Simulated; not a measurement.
## Run report: AlNi2, single-point calculation

AlNi2 (6 atoms in the cell), computed with DFT r2SCAN, scalar-relativistic, plane waves, PAW, no spin polarisation.

The structure derives from a Materials Project entry. Figures and captions count atoms from 1; the log counts them from 0 in places.

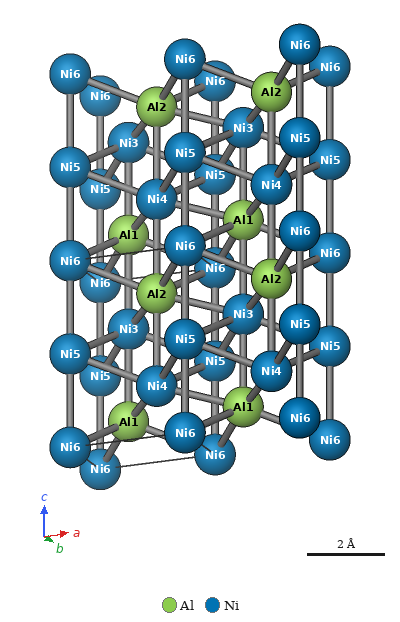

The input geometry (ball-and-stick view of the cell of the calculation, repeated 2 × 1 × 2, seen at an oblique angle; atoms are numbered from 1 in the order of the input). Near neighbours in the crystal (not all of them lie inside the picture): Al has 8 Ni at 2.37 to 2.48 Å; Ni has 5 Al at 2.37 to 2.48 Å and 3 Ni at 2.47 Å; Ni has 8 Ni at 2.45 to 2.47 Å; Ni has 6 Al at 2.48 Å and 2 Ni at 2.45 Å.

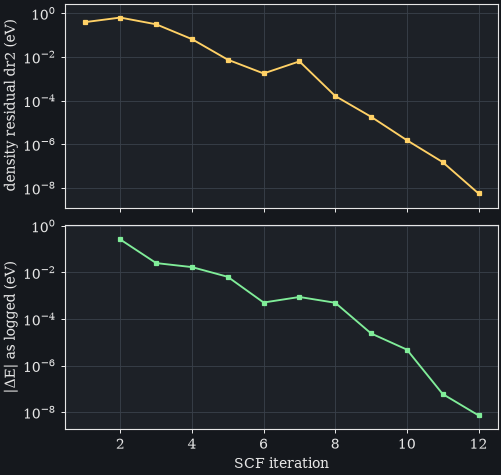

Convergence of the self-consistent field: density residual dr2 and size of the energy change against the SCF iteration. The residual comes down, with one marked jump up, by a factor of about 4, at step 7.

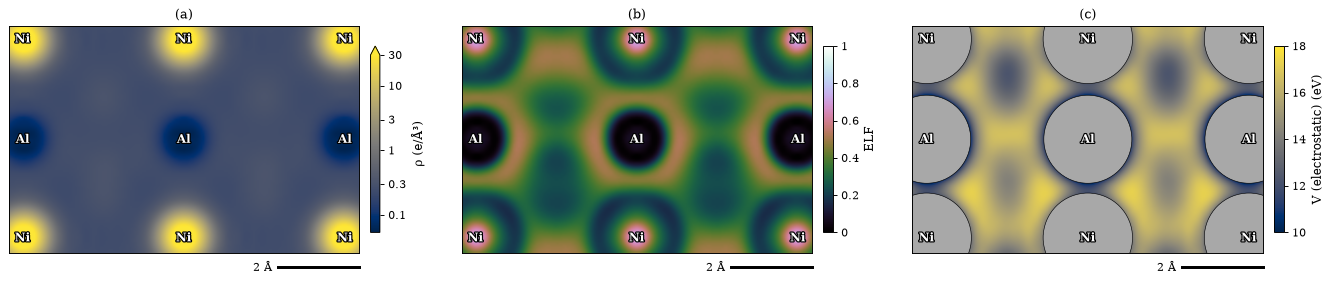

(a) valence pseudo-density; (b) ELF; (c) electrostatic potential (local pseudopotential plus Hartree) felt by an electron on the (010) plane of the conventional cell. Grey discs, where drawn, cover atomic cores. Al–Ni (2.48 Å): the density is about 0.3 e/Å³ at the midpoint; the ELF is about 0.40 at the midpoint, as expected for nearly free electrons, as in a simple metal. Away from the nuclei the density in this plane falls to 0.22 e/Å³ at its lowest. The strong features right at Ni lie inside the PAW spheres (semicore, d or f shells) and say nothing about bonding. Outside the cores the potential energy rises away from the atoms and is highest about 1.5 Å from the nearest atoms; outside the discs it spans about 7 eV, and its zero is arbitrary. In a PAW calculation such maps are meaningful between the atoms, not at the nuclei.

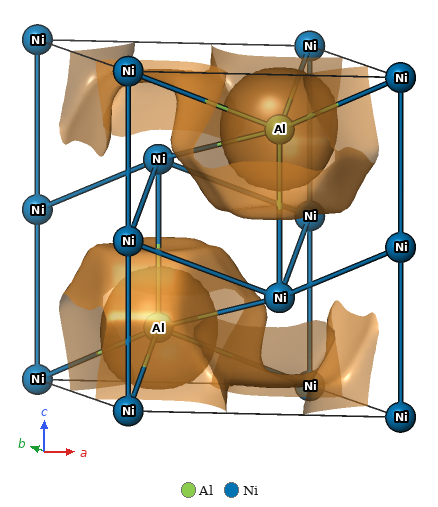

Isosurface of the electron localisation function at 0.4 (orange), seen slightly off an axis. Core shells and regions of very low density are left out. Sticks mark near contacts. The outline is the cell set on symmetry axes. The ELF exceeds this value in sheets that run through the cell in two directions, counted in one cell of 6 atoms. Profiles from the grid: Al–Ni (2.37 Å): the ELF is about 0.40 at the midpoint (metallic bonding. Ni–Ni (2.45 Å): the ELF is about 0.25 at the midpoint (no localised pair between them).

These pictures come from the run below.

Input file:
```yaml
crystal:
  lattice:
    - [3.9740030242, 0.0, 0.0]
    - [-1.9870015121, 3.4415875737, 0.0]
    - [0.0, 0.0, 4.90425882]
  atoms:
    - { symbol: Al, position: [0.33333333, 0.66666667, 0.18987406] }
    - { symbol: Al, position: [0.66666667, 0.33333333, 0.81012594] }
    - { symbol: Ni, position: [0.33333333, 0.66666667, 0.68511004] }
    - { symbol: Ni, position: [0.66666667, 0.33333333, 0.31488996] }
    - { symbol: Ni, position: [0.0, 0.0, 0.5] }
    - { symbol: Ni, position: [0.0, 0.0, 0.0] }
basis:
  ecutwfc: 500
kpoints:
  mp_grid: { grid: [12, 12, 8] }
hamiltonian:
  xc: r2scan
scf:
  occupations: { method: gaussian, width: 0.1 }
output:
  forces: true
  stress: true
  eigenvalues: true
  populations: true
  write_density: true
  write_potential: true
  elf: true
  volumetric_format: npy
```

Run as:
```bash
dft run input.yaml --threads 1 --pin off --max-ram 2560MiB --backend cpu --events-out ev --progress --plain --runs-dir out
```

What the program printed:
```
Engine: dft, x86_64-unknown-linux-gnu
Pseudopotentials: kind: paw
Pseudopotential: Al, paw, valence charge 3, recommended cutoff 500 eV (meta_gga), Al.paw
Pseudopotential: Ni, paw, valence charge 18, recommended cutoff 500 eV (meta_gga), Ni.paw
Functional definition: r2SCAN
  parameter k0 = 0.174
  parameter k1 = 0.065
  parameter a1 = 4.9479
  exchange = r2scan_x(k0 = k0, k1 = k1, a1 = a1)
  correlation = r2scan_c
Crystal: 6 atoms, lattice volume = 67.075 Å³
Basis set: ecut = 500 eV, 1727 PW (Γ), exchange–correlation on 120×120×144 points (64 copies of the dense FFT grid, shifted against one another)
Bands: 47, of which v1, the nominal top of the filled ones, is band 39 counted from 1 (38 counted from 0)
Symmetry: 12 space group operations
Space group: P-3m1 (ITA 164), of the structure as read, at distance tolerance 4.1e-5 Å
k-points: 131 of 1152
Non-local potential: Al, projectors of the file, l = 0: 2, l = 1: 2, l = 2: 1
Non-local potential: Ni, projectors of the file, l = 0: 3, l = 1: 2, l = 2: 3, l = 3: 1
PAW form: soft (Blöchl's): semilocal exchange-correlation on the pseudo side does not see the compensation charge
PAW frozen core: Al, regenerated for the run's functional (the file was generated under x = pbe(κ = 0.804, μ = 0.2195149727645171), c = pbe(β = 0.06672455060314922))
PAW frozen core: Ni, regenerated for the run's functional (the file was generated under x = pbe(κ = 0.804, μ = 0.2195149727645171), c = pbe(β = 0.06672455060314922))
PAW one-centre angular grid: Al, 302 points (default); XC on 160 Gauss nodes
PAW one-centre angular grid: Ni, 590 points (default); XC on 160 Gauss nodes
Initial density: superposition of atomic densities (neutral atoms: chi_scale 0, normalization atom), corrected by the library's trained network
Initial wavefunctions: pseudopotential atomic-orbital guess
Functional: x = r2scan, c = r2scan; τ floored in thin density (d = 2e-4 eV/Å³)
SCF iter   1: F=—  HF=-24464.687386 eV  |F-HF|=—  |Δ(HF+E_count)|=         —  Δρ=2.73e-2  dr2=3.93e-1  dr2_τ=1.94e-1  ethr=1.77e-3  ⟨swp⟩=6.0  Hψ=24043  notcnv=0  defer=31
preconditioner: auto → Kerker (q_TF=auto, 2.798 Å⁻¹)  [metal: Δε(μ)=0.006 eV  Ē_g=7.382 eV  σ=0.100 eV  W_gap=0.03  n_scr=22 (ndim 8)  ℏωp=30.8 eV  f_vac=0.000  D(μ)=2.62/eV (n_scr^D=22)]
SCF iter   2: F=—  HF=-24464.948276 eV  |F-HF|=—  |Δ(HF+E_count)|=   2.61e-1  Δρ=3.59e-2  dr2=6.40e-1  dr2_τ=4.74e-3  ethr=5.04e-4  ⟨swp⟩=3.0  Hψ=12878  notcnv=0  defer=307
SCF iter   3: F=—  HF=-24464.922946 eV  |F-HF|=—  |Δ(HF+E_count)|=   2.53e-2  Δρ=2.40e-2  dr2=3.15e-1  dr2_τ=1.47e-3  ethr=5.04e-4  ⟨swp⟩=3.0  Hψ=9121  notcnv=0  defer=307
SCF iter   4: F=—  HF=-24464.905991 eV  |F-HF|=—  |Δ(HF+E_count)|=   1.70e-2  Δρ=1.06e-2  dr2=6.59e-2  dr2_τ=3.14e-4  ethr=4.04e-4  ⟨swp⟩=2.0  Hψ=7879  notcnv=0  defer=307
SCF iter   5: F=—  HF=-24464.899488 eV  |F-HF|=—  |Δ(HF+E_count)|=   6.50e-3  Δρ=3.80e-3  dr2=7.55e-3  dr2_τ=4.90e-5  ethr=8.44e-5  ⟨swp⟩=1.9  Hψ=6495  notcnv=0  defer=307
SCF iter   6: F=—  HF=-24464.898976 eV  |F-HF|=—  |Δ(HF+E_count)|=   5.12e-4  Δρ=2.20e-3  dr2=1.77e-3  dr2_τ=1.67e-5  ethr=9.68e-6  ⟨swp⟩=1.7  Hψ=6756  notcnv=0  defer=307
SCF iter   7: F=—  HF=-24464.899861 eV  |F-HF|=—  |Δ(HF+E_count)|=   8.85e-4  Δρ=3.51e-3  dr2=6.32e-3  dr2_τ=2.22e-5  ethr=2.26e-6  ⟨swp⟩=2.0  Hψ=10934  notcnv=0  defer=307  recentre
SCF iter   8: F=—  HF=-24464.899361 eV  |F-HF|=—  |Δ(HF+E_count)|=   5.00e-4  Δρ=6.07e-4  dr2=1.64e-4  dr2_τ=2.12e-6  ethr=2.26e-6  ⟨swp⟩=2.0  Hψ=8487  notcnv=0  defer=307
SCF iter   9: F=—  HF=-24464.899386 eV  |F-HF|=—  |Δ(HF+E_count)|=   2.41e-5  Δρ=1.85e-4  dr2=1.84e-5  dr2_τ=2.14e-7  ethr=2.11e-7  ⟨swp⟩=2.0  Hψ=9225  notcnv=0  defer=307
SCF iter  10: F=—  HF=-24464.899390 eV  |F-HF|=—  |Δ(HF+E_count)|=   4.86e-6  Δρ=5.18e-5  dr2=1.55e-6  dr2_τ=7.96e-9  ethr=2.36e-8  ⟨swp⟩=2.1  Hψ=10013  notcnv=0  defer=307
SCF iter  11: F=—  HF=-24464.899390 eV  |F-HF|=—  |Δ(HF+E_count)|=   6.01e-8  Δρ=1.64e-5  dr2=1.54e-7  dr2_τ=7.10e-10  ethr=1.99e-9  ⟨swp⟩=1.7  Hψ=6411  notcnv=0  defer=307
SCF iter  12: F=-24464.899390 eV  HF=-24464.899390 eV  |F-HF|=6.21e-9  |Δ(HF+E_count)|=   7.28e-9  Δρ=3.74e-6  dr2=5.66e-9  dr2_τ=1.02e-10  ethr=1.28e-10  ⟨swp⟩=14.2  Hψ=50979  notcnv=0
SCF 1 converged in 12 iterations: F = -24464.899390 eV  dr2 = 5.66e-9
  greatest PAW one-centre occupation: 1.001 electrons in one spin orbital (limit 2), on the Ni atom at site 3 (counted from 0), in its partial waves of l = 1
SCF converged after 12 iterations
Free energy (F): -24464.899390 eV
Harris-Foulkes:  -24464.899390 eV  (|F-HF|=6.21e-9)
Internal energy: -24464.885649 eV  (E = F + TS)
E sigma→0 (E₀):  -24464.892520 eV
Entropy (-TS):   -0.013741 eV (-2.290 meV/atom)
Fermi energy:    15.597389 eV
--- Per-component energies (eV) ---
  E_band       = -1341.548387
  E_kinetic    = 1191.882676
  E_local      = -16612.051416  (includes V_loc(G=0)·N_el)
  E_nonlocal   = 2589.654703
  E_hartree    = 7129.623886
  E_xc         = -392.918515
  E_vxc        = -537.826695  (∫ρ·V_xc dr)
  E_paw        = -7534.656892  (= ΣΔE_a)
  E_vpaw       = -2270.938141  (= ΣTr[D̂ρ^β])
  E_aug_tail   = 0.000928  (compensation charges beyond the density's cutoff)
  E_vtau       = 38.490772  (kinetic-family band-sum trace: ∫τ·v_τ [+ j·A + Jᵃ·Aᵃ] dr)
  E_ewald      = -10835.100529
  E_core_change = -1.320490  (= ΣΔE_core)
  E_smearing   = -0.013741  (= −TS)
  E_closure    = -0.000000  (closes the sum)
  Σ components = -24464.899390   (vs F -24464.899390, Δ=0.00e0)
--- Forces (eV/Å), atoms counted from 1 ---
  atom   1  Al    -0.00000000    -0.00000000    -0.00486197
  atom   2  Al     0.00000000     0.00000000     0.00486197
  atom   3  Ni     0.00000000     0.00000000     0.00962512
  atom   4  Ni     0.00000000    -0.00000000    -0.00962512
  atom   5  Ni    -0.00000000    -0.00000000     0.00000000
  atom   6  Ni    -0.00000000    -0.00000000     0.00000000
  max |Σ_I F_I| component: 3.24e-17 eV/Å
--- Stress (GPa, compression-positive) ---
        0.674458       0.000000      -0.000000
        0.000000       0.674458       0.000000
       -0.000000       0.000000       0.614298
  P = ⅓ Tr σ = 0.6544 GPa (6.544 kbar)
--- Band table (eV; the first three rows and the last of 131) ---
  k-point 0: bands = ["-91.2510", "-91.1615", "-91.1592", "-90.8771", "-50.1989", "-50.1989", "-50.1649", "-50.1331", "-50.1211", "-50.0855", "-50.0855", "-50.0850", "-50.0850", "-49.8040", "-49.7898", "-49.7898", "4.4102", "10.0578", "10.1740", "11.5535", "11.5535", "12.1009", "12.1009", "12.3554", "12.5553", "12.5553", "12.8160", "12.8160", "13.9269", "13.9269", "14.0985", "14.1734", "14.1734", "14.1828", "14.8671", "14.8671", "15.0645", "15.0645", "16.3210", "18.8142", "18.8142", "19.5698", "19.5698", "20.9400", "22.7446", "22.8104", "22.8104"]
  k-point 1: bands = ["-91.2510", "-91.1615", "-91.1592", "-90.8771", "-50.1989", "-50.1989", "-50.1632", "-50.1326", "-50.1213", "-50.0859", "-50.0859", "-50.0846", "-50.0846", "-49.8060", "-49.7898", "-49.7898", "4.5133", "9.0985", "10.9071", "11.5619", "11.5619", "12.0395", "12.0395", "12.4397", "12.6049", "12.6049", "12.8229", "12.8229", "13.9100", "13.9100", "14.0233", "14.2194", "14.2194", "14.3179", "14.8612", "14.8612", "15.0420", "15.0420", "16.5598", "18.9064", "18.9064", "19.6114", "19.6114", "20.9421", "22.4775", "22.4775", "22.5022"]
  k-point 2: bands = ["-91.2510", "-91.1616", "-91.1592", "-90.8772", "-50.1988", "-50.1988", "-50.1591", "-50.1313", "-50.1218", "-50.0865", "-50.0865", "-50.0841", "-50.0841", "-49.8112", "-49.7898", "-49.7898", "4.8172", "8.0351", "11.3797", "11.5805", "11.5805", "11.9361", "11.9361", "12.6475", "12.6475", "12.6709", "12.8680", "12.8680", "13.9015", "13.9015", "13.9687", "14.3102", "14.3102", "14.3510", "14.8472", "14.8472", "14.9810", "14.9810", "17.3962", "19.1648", "19.1648", "19.7330", "19.7330", "20.9541", "21.8318", "21.8318", "22.1714"]
  k-point 130: bands = ["-91.2508", "-91.1601", "-91.1601", "-90.8779", "-50.2006", "-50.2006", "-50.1520", "-50.1298", "-50.1298", "-50.0862", "-50.0862", "-50.0831", "-50.0817", "-49.8135", "-49.7902", "-49.7902", "9.1446", "9.1446", "10.0017", "10.0017", "10.1082", "10.9318", "12.6232", "12.6232", "12.7627", "13.0003", "13.0003", "13.1207", "13.3263", "13.3263", "13.7424", "13.9380", "13.9597", "13.9597", "14.6826", "14.6826", "14.8637", "15.0716", "15.0716", "15.3110", "15.6804", "15.6804", "23.9880", "24.2041", "24.2041", "24.3335", "24.3335"]
--- Löwdin populations: 6 sites ---
  site symbol       q [e]
     0     Al      3.5127
     1     Al      3.5127
     2     Ni     17.5843
     3     Ni     17.5843
     4     Ni     17.5705
     5     Ni     17.5356
  spilling = 0.008973 (of n_electrons = 78.000000)
```

File populations.tsv:
```
# site	symbol	l	j	q
# orbitals = lowdin
# n_electrons = 78.000000
# spilling = 0.008973
0	Al	0_3S	-	1.027083
0	Al	1_3P	-	2.485583
1	Al	0_3S	-	1.027083
1	Al	1_3P	-	2.485583
2	Ni	0_3S	-	1.981349
2	Ni	0_4S	-	0.604967
2	Ni	1_3P	-	5.991739
2	Ni	2_3D	-	9.006273
3	Ni	0_3S	-	1.981349
3	Ni	0_4S	-	0.604967
3	Ni	1_3P	-	5.991739
3	Ni	2_3D	-	9.006273
4	Ni	0_3S	-	1.990528
4	Ni	0_4S	-	0.663628
4	Ni	1_3P	-	5.996705
4	Ni	2_3D	-	8.919651
5	Ni	0_3S	-	1.983020
5	Ni	0_4S	-	0.573301
5	Ni	1_3P	-	5.993230
5	Ni	2_3D	-	8.986044
```

Summary:

```json
{"quantity": "outcome", "value": "converged"}
{"quantity": "space group (tolerance 0.01 Å)", "value": "P-3m1 (164)"}
{"quantity": "electrons treated", "value": "78"}
{"quantity": "free energy", "value": "−24464.8994 eV"}
{"quantity": "Fermi energy", "value": "15.597 eV"}
{"quantity": "gap on the k-point mesh", "value": "none (metallic)"}
{"quantity": "pressure", "value": "0.65 GPa"}
{"quantity": "largest force (length of the vector)", "value": "0.010 eV/Å"}
{"quantity": "hardware", "value": "1 thread of Intel Xeon (Sapphire Rapids), 192 GiB of memory available, shared host"}
{"quantity": "wall time", "value": "56 s"}
{"quantity": "peak memory", "value": "0.77 GiB"}
```

Notes:

The run has no spin polarisation, so a magnetic state may lie lower.
